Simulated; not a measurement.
# From Ti to V

System: Ti (P6/mmm, 6 atoms in the cell).
Method of the first run: DFT PBE, scalar-relativistic, plane waves, PAW, no spin polarisation.
System of the second run: V (6 atoms in the cell).

On the first run: The structure derives from a Materials Project entry. On the second run: The structure derives from a Materials Project entry. It belongs to a series of runs on one base structure; here: 6 of 6 Ti sites taken by V, cell and atoms relaxed. Text and figures count atoms from 1; the logs count them from 0 in places.

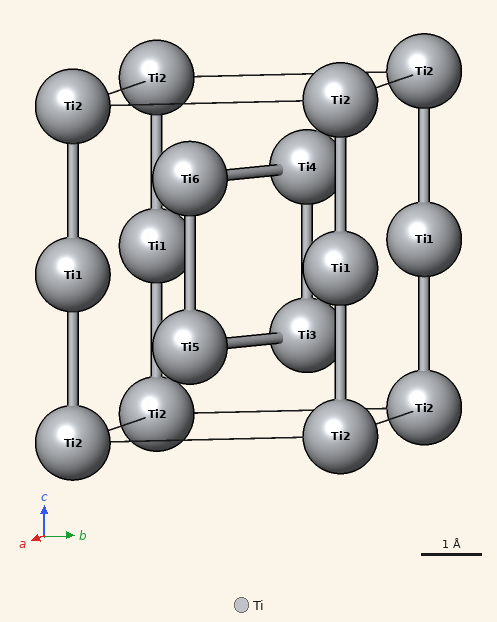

**Figure 1.** The structure as given in the input (ball-and-stick view of the cell of the calculation, seen slightly off an axis; atoms are numbered from 1 in the order of the input).

**Input file, the first run**
```yaml
crystal:
  lattice:
    - [2.289768151, -3.9659947751, 0.0]
    - [-4.5795363021, 0.0, 0.0]
    - [0.0, 0.0, -5.6643452923]
  atoms:
    - { symbol: Ti, position: [1.0, 0.0, 0.5] }
    - { symbol: Ti, position: [1.0, 0.0, 0.0] }
    - { symbol: Ti, position: [0.3333333333, 0.6666666667, 0.25] }
    - { symbol: Ti, position: [0.3333333333, 0.6666666667, 0.75] }
    - { symbol: Ti, position: [0.6666666667, 0.3333333333, 0.25] }
    - { symbol: Ti, position: [0.6666666667, 0.3333333333, 0.75] }
basis:
  ecutwfc: 420
kpoints:
  mp_grid: { grid: [12, 12, 8] }
hamiltonian:
  xc: pbe
scf:
  occupations: { method: gaussian, width: 0.1 }
output:
  forces: true
  stress: true
  eigenvalues: true
  write_density: true
  write_potential: true
  elf: true
  volumetric_format: npy
relax:
  adjacent_minimum: "off"
  f_tol: 0.015
  max_steps: 60
  cell: { stress_tol: 0.15 }
```

Command:
```bash
dft run input.yaml --threads 1 --pin off --max-ram 2560MiB --backend cpu --events-out ev --progress --plain --runs-dir out
```

Hardware: 1 thread of Intel Xeon @ 2.90GHz (Ice Lake), 192 GiB of memory available, shared host.

**Output, shortened to warnings, some set-up lines, iterations and results (the first run)**
```
Basis set: ecut = 420 eV, 2041 PW (Γ), exchange–correlation on 64×64×80 points (8 copies of the dense FFT grid, shifted against one another)
Symmetry: 48 space group operations
k-points: 95 of 1152
Initial density: superposition of atomic densities (neutral atoms: chi_scale 0, normalization atom), corrected by the library's trained network
[...]
SCF iter   1: F=—  HF=-14998.073057 eV  |F-HF|=—  |Δ(HF+E_count)|=         —  Δρ=1.11e-2  dr2=1.76e-1  ethr=1.77e-3  ⟨swp⟩=6.1  Hψ=16082  notcnv=0
SCF iter   2: F=—  HF=-14998.052876 eV  |F-HF|=—  |Δ(HF+E_count)|=   2.02e-2  Δρ=4.94e-3  dr2=3.30e-2  ethr=2.44e-4  ⟨swp⟩=1.9  Hψ=5236  notcnv=0  defer=28
SCF iter   3: F=—  HF=-14998.047951 eV  |F-HF|=—  |Δ(HF+E_count)|=   4.93e-3  Δρ=8.87e-4  dr2=9.04e-4  ethr=4.59e-5  ⟨swp⟩=2.0  Hψ=4981  notcnv=0  defer=28
SCF iter   4: F=—  HF=-14998.047807 eV  |F-HF|=—  |Δ(HF+E_count)|=   1.44e-4  Δρ=2.47e-4  dr2=8.23e-5  ethr=1.26e-6  ⟨swp⟩=2.0  Hψ=5166  notcnv=0  defer=28
SCF iter   5: F=—  HF=-14998.047671 eV  |F-HF|=—  |Δ(HF+E_count)|=   1.36e-4  Δρ=6.08e-5  dr2=3.99e-6  ethr=1.14e-7  ⟨swp⟩=2.1  Hψ=6862  notcnv=0  defer=88
[... 8 lines ...]
SCF iter   5: F=-14998.047671 eV  HF=-14998.047671 eV  |F-HF|=1.82e-12  |Δ(HF+E_count)|=  5.46e-12  Δρ=3.22e-8  dr2=8.99e-13  ethr=1.00e-12  ⟨swp⟩=1.0  Hψ=4180  notcnv=0
SCF iter   6: F=-14998.047671 eV  HF=-14998.047671 eV  |F-HF|=1.82e-12  |Δ(HF+E_count)|=  5.46e-12  Δρ=1.16e-8  dr2=9.65e-14  ethr=1.00e-12  ⟨swp⟩=1.0  Hψ=4180  notcnv=0
SCF iter   7: F=-14998.047671 eV  HF=-14998.047671 eV  |F-HF|=0.00e0  |Δ(HF+E_count)|=  1.82e-12  Δρ=1.75e-9  dr2=3.21e-15  ethr=1.00e-12  ⟨swp⟩=2.9  Hψ=12532  notcnv=0
SCF 2 converged in 7 iterations: F = -14998.047671 eV  dr2 = 3.21e-15
relax step   2: F+E_penalty+E_count = -14998.04767079 eV  Δ(F+E_penalty+E_count) = -1.296e-8 eV  max|allowed force component| = 1.392e-16 eV/Å  Δτ_max = 0.0000 Å  P = -0.018 …
basis re-selected at this cell: Δ(F+E_penalty+E_count) = -1.296e-8 eV, ΔP = -0.000 GPa vs the last step (what re-selecting the basis moved, of the pressure what is left beyond the Pulay correction that the steps carried, after the strain that the cell walked since its last selection, with what the …
SCF converged after 7 iterations
Free energy (F): -14998.047671 eV
Harris-Foulkes:  -14998.047671 eV  (|F-HF|=0.00e0)
Internal energy: -14998.019977 eV  (E = F + TS)
E sigma→0 (E₀):  -14998.033824 eV
Entropy (-TS):   -0.027694 eV (-4.616 meV/atom)
Fermi energy:    13.469572 eV
--- Per-component energies (eV) ---
  E_band       = -932.556279
  E_kinetic    = 1635.929679
  E_local      = -4854.007471  (includes V_loc(G=0)·N_el)
  E_nonlocal   = 48.965201
  E_hartree    = 1997.564925
  E_xc         = -585.347685
  E_vxc        = -732.375590  (∫ρ·V_xc dr)
  E_paw        = -6286.057172  (= ΣΔE_a)
  E_vpaw       = -1026.198685  (= ΣTr[D̂ρ^β])
  E_aug_tail   = 0.000735  (compensation charges beyond the density's cutoff)
  E_ewald      = -6955.068189
  E_smearing   = -0.027694  (= −TS)
  E_closure    = -0.000000  (closes the sum)
  Σ components = -14998.047671   (vs F -14998.047671, Δ=0.00e0)
--- Forces (eV/Å), atoms counted from 1 ---
  atom   1  Ti    -0.00000000     0.00000000    -0.00000000
  atom   2  Ti    -0.00000000    -0.00000000     0.00000000
  atom   3  Ti     0.00000000     0.00000000     0.00000000
  atom   4  Ti     0.00000000     0.00000000     0.00000000
  atom   5  Ti    -0.00000000    -0.00000000    -0.00000000
  atom   6  Ti     0.00000000    -0.00000000    -0.00000000
  max |Σ_I F_I| component: 1.48e-16 eV/Å
--- Stress (GPa, compression-positive) ---
       -0.004386      -0.000000       0.000000
       -0.000000      -0.004386       0.000000
        0.000000       0.000000      -0.043782
  P = ⅓ Tr σ = -0.0175 GPa (-0.175 kbar)
--- Relaxed structure (1 steps of the walk, 1 accepted, 1 SCFs on fresh bases) ---
  F+E_penalty+E_count = -14998.04767079 eV   max|allowed force component| = 1.392e-16 eV/Å   (the final SCF, on the basis selected at the relaxed cell)
  cell:  # Å, volume = 102.8782 Å³
    - [2.289768151004317, -3.9659947751502576, 0.0]
    - [-4.579536302058634, 2.8867404307467987e-11, 0.0]
    - [0.0, 0.0, -5.6643452923]
  atoms:
    - { symbol: Ti, position: [1.0, 5.551115123125783e-17, 0.5] }
[...]
```

For the second run the input was changed thus:
```diff
-    - [2.289768151, -3.9659947751, 0.0]
-    - [-4.5795363021, 0.0, 0.0]
-    - [0.0, 0.0, -5.6643452923]
+    - [2.226963388, -3.8572137345, 0.0]
+    - [-4.4539267759, 0.0, 0.0]
+    - [0.0, 0.0, -4.7683721822]
-    - { symbol: Ti, position: [1.0, 0.0, 0.5] }
-    - { symbol: Ti, position: [1.0, 0.0, 0.0] }
-    - { symbol: Ti, position: [0.3333333333, 0.6666666667, 0.25] }
-    - { symbol: Ti, position: [0.3333333333, 0.6666666667, 0.75] }
-    - { symbol: Ti, position: [0.6666666667, 0.3333333333, 0.25] }
-    - { symbol: Ti, position: [0.6666666667, 0.3333333333, 0.75] }
+    - { symbol: V, position: [1.0, 0.0, 0.5], spin: 2.0 }
+    - { symbol: V, position: [1.0, 0.0, 0.0], spin: 2.0 }
+    - { symbol: V, position: [0.3333333333, 0.6666666667, 0.25], spin: 2.0 }
+    - { symbol: V, position: [0.3333333333, 0.6666666667, 0.75], spin: 2.0 }
+    - { symbol: V, position: [0.6666666667, 0.3333333333, 0.25], spin: 2.0 }
+    - { symbol: V, position: [0.6666666667, 0.3333333333, 0.75], spin: 2.0 }
-  write_density: true
-  write_potential: true
-  elf: true
-  volumetric_format: npy
+  populations: true
+magnetization:
+  spin_polarized: true
```

How does the second run compare with the first run?

The total energies belong to different systems, so their difference says nothing on which is more stable or more accurate. The volume per atom goes from 17.15 to 13.64 Å³. With spin allowed, the absolute moment of the cell comes to 0.00 μB. The SCF takes 39 iterations over all geometry steps against 14. On the same kind of shared host the second run took about 4.8 times as long. The two runs start from different initial densities, which also moves the count.

**Output, shortened to warnings, some set-up lines, iterations and results (the second run)**
```
WARN: the starting moments were not kept: the SCF closed with an absolute magnetisation of 7.2e-6 μB, where they sum to 12 μB in size (6 sites). That is at most 0.1 of that sum. Measured as dr2_m measures the in/out step, that magnetisation stands 8.2e-12 eV from none, at or under the dr2_threshold of 1.0e-7 eV: it is no larger than a step whose dr2_m would equal this threshold. The system may …
Basis set: ecut = 420 eV, 1593 PW (Γ), exchange–correlation on 60×60×64 points (8 copies of the dense FFT grid, shifted against one another)
Symmetry: 48 space group operations
k-points: 95 of 1152
Initial density: superposition of atomic densities (chi_scale 0.1, normalization cell)
[...]
SCF iter   1: F=—  HF=-17470.418103 eV  |F-HF|=—  |Δ(HF+E_count)|=         —  Δρ=9.99e-2 (↑9.99e-2 ↓3.81e-2)  dr2=4.39e0  dr2_m=3.20e0  M=7.267 μB ∫|m|=7.267 μB  β_m=0.30  …
SCF iter   2: F=—  HF=-17469.447561 eV  |F-HF|=—  |Δ(HF+E_count)|=   9.71e-1  Δρ=6.83e-2 (↑6.83e-2 ↓3.59e-2)  dr2=1.44e0  dr2_m=1.88e0  M=6.779 μB ∫|m|=6.780 μB  β_m=0.62  …
SCF iter   3: F=—  HF=-17472.099939 eV  |F-HF|=—  |Δ(HF+E_count)|=    2.65e0  Δρ=2.84e-2 (↑2.59e-2 ↓2.84e-2)  dr2=5.21e-2  dr2_m=5.31e-1  M=4.531 μB ∫|m|=4.532 μB  β_m=0.81  …
SCF iter   4: F=—  HF=-17473.569508 eV  |F-HF|=—  |Δ(HF+E_count)|=         —  Δρ=1.97e-2 (↑1.97e-2 ↓1.89e-2)  dr2=2.34e-2  dr2_m=2.70e-1  M=0.684 μB ∫|m|=0.699 μB  β_m=0.81  …
SCF iter   5: F=—  HF=-17473.677029 eV  |F-HF|=—  |Δ(HF+E_count)|=   1.08e-1  Δρ=9.03e-3 (↑9.03e-3 ↓7.69e-3)  dr2=6.50e-3  dr2_m=5.10e-2  M=0.304 μB ∫|m|=0.317 μB  β_m=0.91  …
[... 39 lines ...]
SCF iter   1: F=—  HF=-17473.692512 eV  |F-HF|=—  |Δ(HF+E_count)|=         —  Δρ=1.93e-6 (↑1.93e-6 ↓1.89e-6)  dr2=1.38e-9  dr2_m=4.93e-11  M=-0.000 μB ∫|m|=0.000 μB  β_m=0.65 …
SCF iter   2: F=—  HF=-17473.692514 eV  |F-HF|=—  |Δ(HF+E_count)|=   2.61e-6  Δρ=6.83e-7 (↑6.34e-7 ↓6.83e-7)  dr2=2.09e-10  dr2_m=2.08e-11  M=-0.000 μB ∫|m|=0.000 μB  …
SCF iter   3: F=-17473.692514 eV  HF=-17473.692514 eV  |F-HF|=3.82e-10  |Δ(HF+E_count)|=  9.35e-10  Δρ=3.82e-7 (↑3.82e-7 ↓3.04e-7)  dr2=4.72e-10  dr2_m=3.55e-12  M=-0.000 μB …
SCF 5 converged in 3 iterations: F = -17473.692514 eV  dr2 = 4.72e-10
relax step   5: F+E_penalty+E_count = -17473.69251427 eV  Δ(F+E_penalty+E_count) = +3.980e-5 eV  max|allowed force component| = 1.209e-16 eV/Å  Δτ_max = 0.0000 Å  P = +0.000 …
basis re-selected at this cell: Δ(F+E_penalty+E_count) = +3.980e-5 eV, ΔP = -0.000 GPa vs the last step (what re-selecting the basis moved, of the pressure what is left beyond the Pulay correction that the steps carried, after the strain that the cell walked since its last selection, with what the …
SCF converged after 3 iterations
Magnetization: -0.0000 μB (39.0000 up, 39.0000 down)
Absolute magnetization: 0.0000 μB (∫|ρ↑−ρ↓|, with the PAW one-centre terms)
Spin contamination: 0.0000 ħ² per cell (⟨S²⟩ above its minimum at these occupations)
Per-site moments (μB) at R_I (Å): [(-2.007999699862184e-6, 0.9854387942679768), (-2.007999699862184e-6, 0.9854387942679768), (-5.842142710122687e-8, 0.9854387942679765), (-5.8421427101226834e-8, 0.9854387942679765), (-5.842142704581262e-8, 0.9854387942679765), (-5.842142704581259e-8, …
Free energy (F): -17473.692514 eV
Harris-Foulkes:  -17473.692514 eV  (|F-HF|=3.82e-10)
Internal energy: -17473.653094 eV  (E = F + TS)
E sigma→0 (E₀):  -17473.672804 eV
Entropy (-TS):   -0.039421 eV (-6.570 meV/atom)
Fermi energy:    16.479417 eV
--- Per-component energies (eV) ---
  E_band       = -887.311776
  E_kinetic    = 2018.629574
  E_local      = -5478.496740  (includes V_loc(G=0)·N_el)
  E_nonlocal   = -271.566620
  E_hartree    = 2512.371066
  E_xc         = -782.559585
  E_vxc        = -992.091572  (∫ρ·V_xc dr)
  E_paw        = -6677.643022  (= ΣΔE_a)
  E_vpaw       = -1188.529649  (= ΣTr[D̂ρ^β])
  E_aug_tail   = 0.001567  (compensation charges beyond the density's cutoff)
  E_ewald      = -8794.389333
  E_smearing   = -0.039421  (= −TS)
  E_closure    = -0.000000  (closes the sum)
  Σ components = -17473.692514   (vs F -17473.692514, Δ=0.00e0)
--- Forces (eV/Å), atoms counted from 1 ---
  atom   1  V     -0.00000000     0.00000000    -0.00000000
  atom   2  V     -0.00000000    -0.00000000    -0.00000000
  atom   3  V     -0.00000000    -0.00000000     0.00000000
  atom   4  V     -0.00000000    -0.00000000     0.00000000
  atom   5  V      0.00000000     0.00000000    -0.00000000
  atom   6  V      0.00000000     0.00000000    -0.00000000
  max |Σ_I F_I| component: 6.48e-17 eV/Å
--- Stress (GPa, compression-positive) ---
       -0.000460       0.000000      -0.000000
        0.000000      -0.000460       0.000000
[...]
```

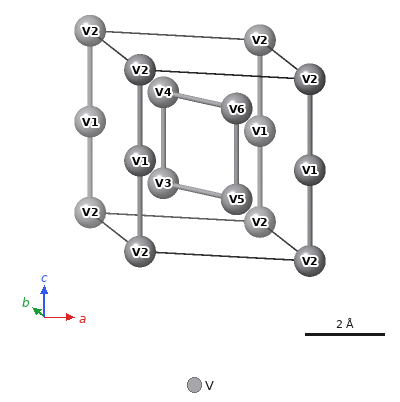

**Figure 2.** The input structure of the second run (ball-and-stick view of the cell of the calculation, seen slightly off an axis; atoms are numbered from 1 in the order of the input).

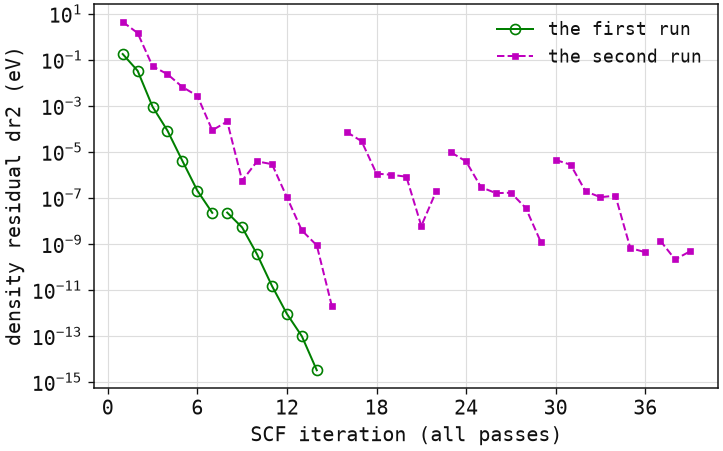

**Figure 3.** Convergence of the two runs: density residual dr2 against the SCF iteration. A break in a curve parts two SCF passes. The first run takes 14 iterations in all, and the second run takes 39.

**The two runs side by side**

| quantity | the first run | the second run |
| --- | --- | --- |
| outcome | converged | converged |
| free energy per atom (eV) | −2499.6746 | −2912.2821 |
| energy per atom, smearing taken to zero (eV) | −2499.6723 | −2912.2788 |
| gap on the mesh (eV) | 0.00 | 0.00 |
| pressure (GPa) | −0.02 | 0.00 |
| volume per atom (Å³) | 17.15 | 13.64 |
| largest force (eV/Å) | 0.000 | 0.000 |
| SCF iterations | 14 | 39 |
| irreducible k-points | 95 | 95 |
| net moment of the cell (μB) | – | 0.00 |
| absolute moment of the cell (μB) | – | 0.00 |
| wall time (shared host) | 51 s | 4 min |

For the second run: Warnings: starting moments were lost or changed.
